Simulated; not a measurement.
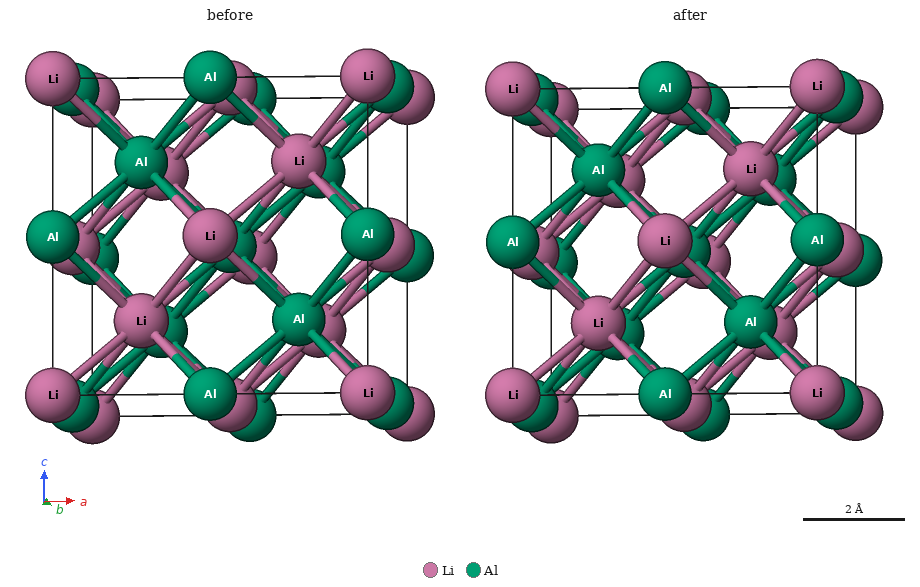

Left: a symmetric starting cell of LiAl. Right: the same structure after one change, at the same scale. Style: ball-and-stick. Shown: the conventional cell (4 times the calculation's cell), from a free direction. Lengths and directions refer to the drawn axes.

Computed with DFT r2SCAN, scalar-relativistic, plane waves, PAW. Set-up: plane-wave cutoff 500 eV; k-point mesh 12 × 12 × 12; occupations gaussian; smearing width 0.1 eV; no spin polarisation.

Question: What was changed?

Answer: All lengths are scaled by −3.3 % (volume −9.5 %), the atoms keeping their fractional coordinates. No relaxation follows. The starting cell wasn't computed here and needn't be at equilibrium, so the pressure needn't be due to the change alone.

Question: How do the computed properties respond?

Answer: The pressure is 6.7 GPa (not all of it need come from the change, since the unchanged cell can be under pressure at this level too). All forces vanish by symmetry. Near-neighbour distances before and after: Al–Al 2.740 → 2.650 Å, Al–Li 2.740 → 2.650 Å, Li–Li 2.740 → 2.650 Å. The space group stays Fd-3m (No. 227).

Cost: the r2SCAN single point behind this (4 atoms in its input) took 10 s on one thread (processor not recorded). Launch command: `dft run input.yaml --threads 1 --pin off --max-ram 1331MiB --backend cpu --events-out ev --progress --plain --runs-dir out`. The program was a development build.
